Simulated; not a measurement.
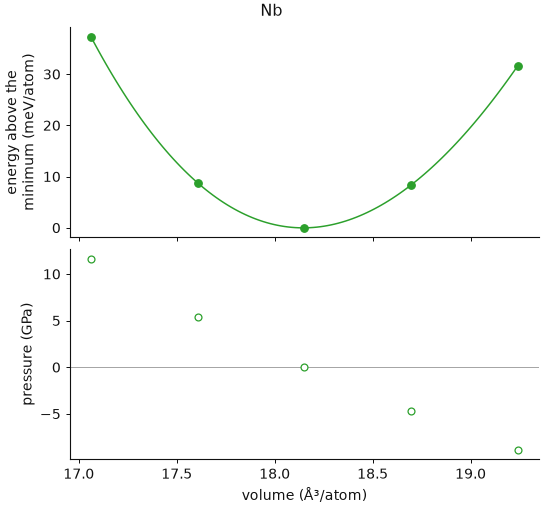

The plot gives the computed energy above the minimum and pressure against volume for Nb, space group Im-3m (No. 229).

Cell as given: a = 2.868 Å, b = 2.868 Å, c = 2.868 Å, α = 109.47°, β = 109.47°, γ = 109.47°; 1 atom.

Calculation: third-order Birch-Murnaghan fit to density functional energies at scaled volumes of the given relaxed cell, shape and atoms relaxed at each volume (as far as symmetry leaves them free); energies count from the fitted minimum; plane waves with PAW datasets, Γ-centred k mesh. Level: PBE, no spin polarisation.

- wave cutoff: 420 eV
- k mesh: 18×18×18
- occupations: Gaussian
- smearing width: 0.1 eV

Question: What equilibrium volume and bulk modulus follow from the curve?

Answer: A third-order Birch–Murnaghan fit gives V0 = 18.15 Å³/atom, B0 = 168 GPa and B′ = 3.7.

Question: What does the pressure do across the range?

Answer: It falls from 11.63 GPa at volume 17.062 Å³/atom to −8.87 GPa at 19.240 Å³/atom, and changes sign near 18.15 Å³/atom.

Wall-clock times, where recorded: PBE single point (4 runs), 0.96 to 1.4 s each; PBE cell relaxation, 5.7 s. They ran on one thread of Intel Xeon 6975P-C (Granite Rapids). This isn't a like-for-like benchmark. The hosts were shared with other jobs. The program was a development build.
